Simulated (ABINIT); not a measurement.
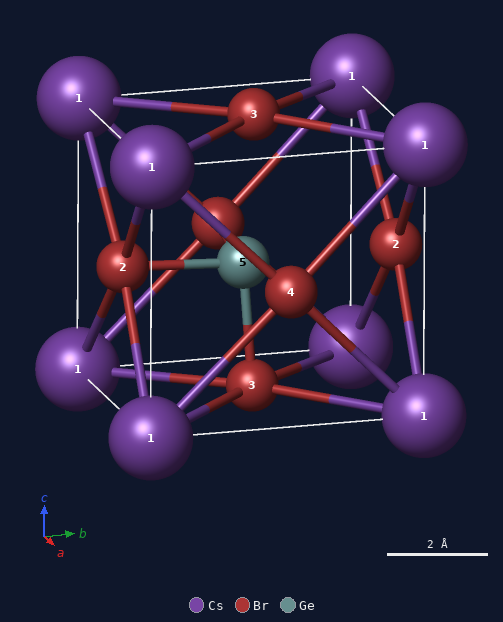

Fig. 1: The input geometry (ball-and-stick view of the cell of the calculation, seen slightly off an axis; atoms are numbered from 1 in the order of the input). An atom can appear more than once, as a periodic image.

**Optical-spectrum calculation, with input and output: CsGeBr₃ (part 1 of 2)**

The run: optical-spectrum calculation of CsGeBr₃ (5 atoms in the cell). Method and program: Kohn-Sham DFT of a periodic cell, LDA, HGH LDA semicore, no spin polarisation (ABINIT 10.8.3).

The structure derives from a Materials Project entry.

## What the program printed
```
.Version 10.8.3 of ABINIT
 DATASET    1 : space group R3 m (#160); Bravais hR (rhombohedral)
================================================================================
 Values of the parameters that define the memory need for DATASET  1.
     intxc =       0    ionmov =       0      iscf =       7    lmnmax =       6
     lnmax =       6     mgfft =      54  mpssoang =       4    mqgrid =    3001
     natom =       5  nloc_mem =       1    nspden =       1   nspinor =       1
    nsppol =       1      nsym =       6    n1xccc =       0    ntypat =       3
    occopt =       1   xclevel =       1
       mpw =        8271          nfft =      157464          nkpt =          32
================================================================================
================================================================================

 DATASET    2 : space group R3 m (#160); Bravais hR (rhombohedral)
================================================================================
 Values of the parameters that define the memory need for DATASET  2.
     intxc =       0    ionmov =       0      iscf =      -2    lmnmax =       6
     lnmax =       6     mgfft =      54  mpssoang =       4    mqgrid =    3001
     natom =       5  nloc_mem =       1    nspden =       1   nspinor =       1
    nsppol =       1      nsym =       6    n1xccc =       0    ntypat =       3
    occopt =       1   xclevel =       1
       mpw =        8271          nfft =      157464          nkpt =          32
================================================================================
================================================================================

 DATASET    3 : space group R3 m (#160); Bravais hR (rhombohedral)
================================================================================
 Values of the parameters that define the memory need for DATASET  3.
     intxc =       0    ionmov =       0      iscf =       7    lmnmax =       6
     lnmax =       6     mgfft =      54  mpssoang =       4    mqgrid =    3001
     natom =       5  nloc_mem =       1    nspden =       1   nspinor =       1
    nsppol =       1      nsym =       6    n1xccc =       0    ntypat =       3
    occopt =       1   xclevel =       1
       mpw =        8271          nfft =      157464          nkpt =          32
================================================================================
================================================================================

--------------------------------------------------------------------------------
------------- Echo of variables that govern the present computation ------------
--------------------------------------------------------------------------------
 -outvars: echo values of preprocessed input variables --------
            acell      1.0711423539E+01  1.0711423539E+01  1.0711423539E+01 Bohr
              amu      1.32905430E+02  7.99040000E+01  7.26100000E+01
           diemac      6.00000000E+00
             ecut      2.70000000E+01 Hartree
           getden1          0
           getden2          1
           getden3          0
           getwfk1          0
           getwfk2          0
           getwfk3          2
             iscf1          7
             iscf2         -2
             iscf3          7
              ixc           7
           jdtset        1    2    3
         kptrlatt        6    0    0      0    6    0      0    0    6
          kptrlen      6.42685412E+01
            natom           5
            nband1         17
            nband2         33
            nband3         29
           nbdbuf1          0
           nbdbuf2          4
           nbdbuf3          0
           ndtset           3
            ngfft          54      54      54
             nkpt          32
            nstep1         80
            nstep2        120
            nstep3         80
             nsym           6
           ntypat           3
        optdriver1          0
        optdriver2          0
        optdriver3          8
           prtden1          1
           prtden2          0
           prtden3          1
        prtebands           0
           prteig           0
           prtevk1          0
           prtevk2          0
           prtevk3          1
            prtwf1          0
            prtwf2          1
            prtwf3          1
            rprim      7.0026709720E-01  4.0429939710E-01  5.8836042540E-01
                      -7.0026709720E-01  4.0429939710E-01  5.8836042540E-01
                       0.0000000000E+00 -8.0859879410E-01  5.8836042540E-01
          spgroup         160
           tolvrs1     1.00000000E-12
           tolvrs2     0.00000000E+00
           tolvrs3     0.00000000E+00
           tolwfr1     0.00000000E+00
           tolwfr2     1.00000000E-12
           tolwfr3     0.00000000E+00
            typat      1  2  2  2  3
         wfk_task1          0
         wfk_task2          0
         wfk_task3          7
           xangst      1.7786597736E-21  8.4460547559E-13  1.3046798223E-02
                       1.8925712412E+00 -1.0926765153E+00  3.4670771075E+00
                       7.8876613316E-17  2.1853530313E+00  3.4670771075E+00
                      -1.8925712412E+00 -1.0926765153E+00  3.4670771075E+00
                      -2.9710061124E-16  3.0899942434E-10  4.7731698894E+00
            xcart      3.3611798432E-21  1.5960730333E-12  2.4654875462E-02
                       3.5764413196E+00 -2.0648593581E+00  6.5518261906E+00
                       1.4905519691E-16  4.1297187176E+00  6.5518261906E+00
                      -3.5764413196E+00 -2.0648593581E+00  6.5518261906E+00
                      -5.6143878709E-16  5.8392428506E-10  9.0199838435E+00
             xred      1.3040400000E-03  1.3040400000E-03  1.3040400000E-03
                       5.0547246000E-01  2.8668130000E-02  5.0547246000E-01
                       5.0547246000E-01  5.0547246000E-01  2.8668130000E-02
                       2.8668130000E-02  5.0547246000E-01  5.0547246000E-01
                       4.7708291000E-01  4.7708291000E-01  4.7708291000E-01
            znucl       55.00000   35.00000   32.00000

================================================================================

 chkinp: Checking input parameters for consistency, jdtset=   1.

 chkinp: Checking input parameters for consistency, jdtset=   2.

 chkinp: Checking input parameters for consistency, jdtset=   3.

================================================================================
== DATASET  1 ==================================================================

--- !DatasetInfo
iteration_state: {dtset: 1, }
dimensions: {natom: 5, nkpt: 32, mband: 17, nsppol: 1, nspinor: 1, nspden: 1, mpw: 8271, }
cutoff_energies: {ecut:  27.0, pawecutdg:  -1.0, }
electrons: {nelect:   3.40000000E+01, charge:   0.00000000E+00, occopt:   1.00000000E+00, tsmear:   1.00000000E-02, }
meta: {optdriver: 0, ionmov: 0, optcell: 0, iscf: 7, paral_kgb: 0, }
...

 Exchange-correlation functional for the present dataset will be:
  LDA: Perdew-Wang 92 LSD fit to Ceperley-Alder data - ixc=7
  J.P.Perdew and Y.Wang, PRB 45, 13244 (1992)

 Real(R)+Recip(G) space primitive vectors, cartesian coordinates (Bohr,Bohr^-1):
 R(1)=  7.5008575  4.3306221  6.3021777  G(1)=  0.0666590  0.0384856  0.0528918
 R(2)= -7.5008575  4.3306221  6.3021777  G(2)= -0.0666590  0.0384856  0.0528918
 R(3)=  0.0000000 -8.6612442  6.3021777  G(3)=  0.0000000 -0.0769712  0.0528918
 Unit cell volume ucvol=  1.2282962E+03 bohr^3
 Angles (23,13,12)=  8.88968743E+01  8.88968743E+01  8.88968743E+01 degrees

 getcut: wavevector=  0.0000  0.0000  0.0000  ngfft=  54  54  54
         ecut(hartree)=     27.000   => boxcut(ratio)=   2.15593

--- Pseudopotential description ------------------------------------------------
- pspini: atom type   1  psp file is ./Cs_sc.hgh
  55.00000   9.00000     10605                znucl, zion, pspdat
    3    1    3    0      2001   0.00000      pspcod,pspxc,lmax,lloc,mmax,r2well

 pspatm : COMMENT -
  the projectors are not normalized,
  so that the KB energies are not consistent with
  definition in PRB44, 8503 (1991).
  However, this does not influence the results obtained hereafter.

- pspini: atom type   2  psp file is ./Br.hgh
  35.00000   7.00000     10605                znucl, zion, pspdat
    3    1    2    0      2001   0.00000      pspcod,pspxc,lmax,lloc,mmax,r2well

 pspatm : COMMENT -
  the projectors are not normalized,
  so that the KB energies are not consistent with
  definition in PRB44, 8503 (1991).
  However, this does not influence the results obtained hereafter.

- pspini: atom type   3  psp file is ./Ge.hgh
  32.00000   4.00000     10605                znucl, zion, pspdat
    3    1    2    0      2001   0.00000      pspcod,pspxc,lmax,lloc,mmax,r2well

 pspatm : COMMENT -
  the projectors are not normalized,
  so that the KB energies are not consistent with
  definition in PRB44, 8503 (1991).
  However, this does not influence the results obtained hereafter.

   4.06299662E+03                                ecore*ucvol(ha*bohr**3)
--------------------------------------------------------------------------------

================================================================================

--- !BeginCycle
iteration_state: {dtset: 1, }
solver: {iscf: 7, nstep: 80, nline: 4, wfoptalg: 0, }
tolerances: {tolvrs: 1.00E-12, }
...

     iter   Etot(hartree)      deltaE(h)  residm     vres2
 ETOT  1  -64.234686379794    -6.423E+01 7.744E-01 2.583E+03
 ETOT  2  -64.856325366178    -6.216E-01 1.360E-02 7.291E+01
 ETOT  3  -64.864840841829    -8.515E-03 7.783E-04 1.686E+01
 ETOT  4  -64.866449245791    -1.608E-03 5.689E-05 2.037E+00
 ETOT  5  -64.866740682532    -2.914E-04 5.311E-05 1.245E-01
 ETOT  6  -64.866758233782    -1.755E-05 1.320E-05 1.406E-02
 ETOT  7  -64.866761285598    -3.052E-06 1.688E-06 6.021E-04
 ETOT  8  -64.866761410504    -1.249E-07 5.028E-07 3.562E-05
 ETOT  9  -64.866761421462    -1.096E-08 1.193E-07 3.640E-06
 ETOT 10  -64.866761422758    -1.296E-09 3.832E-08 6.795E-07
 ETOT 11  -64.866761423065    -3.079E-10 8.810E-09 2.058E-08
 ETOT 12  -64.866761423112    -4.621E-11 2.850E-09 1.032E-08
 ETOT 13  -64.866761423123    -1.175E-11 6.385E-10 2.150E-10
 ETOT 14  -64.866761423128    -4.221E-12 2.081E-10 1.433E-10
 ETOT 15  -64.866761423127     6.537E-13 4.672E-11 1.206E-11
 ETOT 16  -64.866761423127    -1.279E-13 1.524E-11 2.215E-12
 ETOT 17  -64.866761423128    -6.821E-13 3.452E-12 1.024E-12
 ETOT 18  -64.866761423127     5.684E-13 1.123E-12 7.786E-13

 At SCF step   18       vres2   =  7.79E-13 < tolvrs=  1.00E-12 =>converged.

 Cartesian components of stress tensor (hartree/bohr^3)
  sigma(1 1)=  8.21268487E-05  sigma(3 2)= -2.03361912E-13
  sigma(2 2)=  8.21268488E-05  sigma(3 1)=  0.00000000E+00
  sigma(3 3)=  7.72766579E-05  sigma(2 1)=  0.00000000E+00

--- !ResultsGS
iteration_state: {dtset: 1, }
comment   : Summary of ground state results
lattice_vectors:
- [  7.5008575,   4.3306221,   6.3021777, ]
- [ -7.5008575,   4.3306221,   6.3021777, ]
- [  0.0000000,  -8.6612442,   6.3021777, ]
lattice_lengths: [  10.71142,   10.71142,   10.71142, ]
lattice_angles: [ 88.897,  88.897,  88.897, ] # degrees, (23, 13, 12)
lattice_volume:   1.2282962E+03
convergence: {deltae:  5.684E-13, res2:  7.786E-13, residm:  1.123E-12, diffor: null, }
etotal    :  -6.48667614E+01
entropy   :   0.00000000E+00
fermie    :   2.54919135E-02
cartesian_stress_tensor: # hartree/bohr^3
- [  8.21268487E-05,   0.00000000E+00,   0.00000000E+00, ]
- [  0.00000000E+00,   8.21268488E-05,  -2.03361912E-13, ]
- [  0.00000000E+00,  -2.03361912E-13,   7.72766579E-05, ]
pressure_GPa:  -2.3687E+00
xred      :
- [  1.3040E-03,   1.3040E-03,   1.3040E-03, Cs]
- [  5.0547E-01,   2.8668E-02,   5.0547E-01, Br]
- [  5.0547E-01,   5.0547E-01,   2.8668E-02, Br]
- [  2.8668E-02,   5.0547E-01,   5.0547E-01, Br]
- [  4.7708E-01,   4.7708E-01,   4.7708E-01, Ge]
cartesian_forces: # hartree/bohr
- [  2.36371440E-20,   4.55586980E-16,  -5.32334063E-05, ]
- [ -6.07489219E-04,   3.50734064E-04,   9.27107162E-05, ]
- [  2.41637641E-20,  -7.01468129E-04,   9.27107163E-05, ]
- [  6.07489219E-04,   3.50734064E-04,   9.27107162E-05, ]
- [  1.92138935E-20,   1.92469110E-15,  -2.24898742E-04, ]
force_length_stats: {min:   5.32334063E-05, max:   7.07568239E-04, mean:   4.80167373E-04, }
...

 Integrated electronic density in atomic spheres:
 ------------------------------------------------
 Atom  Sphere_radius  Integrated_density
    1        2.00000          4.44824454
    2        2.00000          4.21372584
    3        2.00000          4.21372584
    4        2.00000          4.21372584
    5        2.00000          1.54004512
================================================================================

 ----iterations are completed or convergence reached----
```
